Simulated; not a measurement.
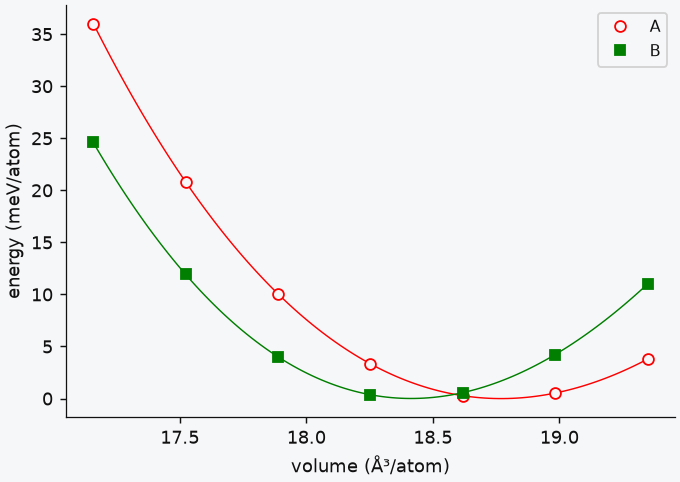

The figure compares two calculations of the energy against volume, each curve from its own zero. The first is for Ge, space group Cmcm (No. 63).

The cell holds 2 atoms.

Calculation: plane-wave DFT, no spin polarisation; energies at scaled volumes of the given cell, shape and fractions fixed, counted from the fit's minimum, third-order Birch-Murnaghan fit. Level: r2SCAN.

- k mesh: 10×10×6
- occupations: Fermi–Dirac
- smearing width: 0.05 eV
- potentials: built-in PAW
- wave cutoff: 500 eV
- density cutoff: 2000 eV

In the second, the level changes from r2SCAN to PBE0. The second calculation uses wave cutoff 420.0 eV and k mesh 6×6×4.

> Which of A and B is the second calculation, and what did the change do?

B. The equilibrium volume falls from 18.77 to 18.41 Å³/atom (−1.9 %) and the bulk modulus rises from 71.7 to 81.1 GPa (+13 %).

For both, limits of the calculation: the atomic fractions, and in a volume scan the shape, are frozen while scaling, which makes layered, chain and framework solids too stiff.

V0 and the bulk modulus come from third-order Birch–Murnaghan fits.

Run times: 16 timed runs behind this (inputs of 2 atoms) took 11 s to 4.4 min of wall time each (median 33 s), on 2 threads of Intel Xeon at 2.5 GHz (Skylake/Cascade Lake) or Intel Xeon at 2.7 GHz. The hosts were shared, and the program was a development build.
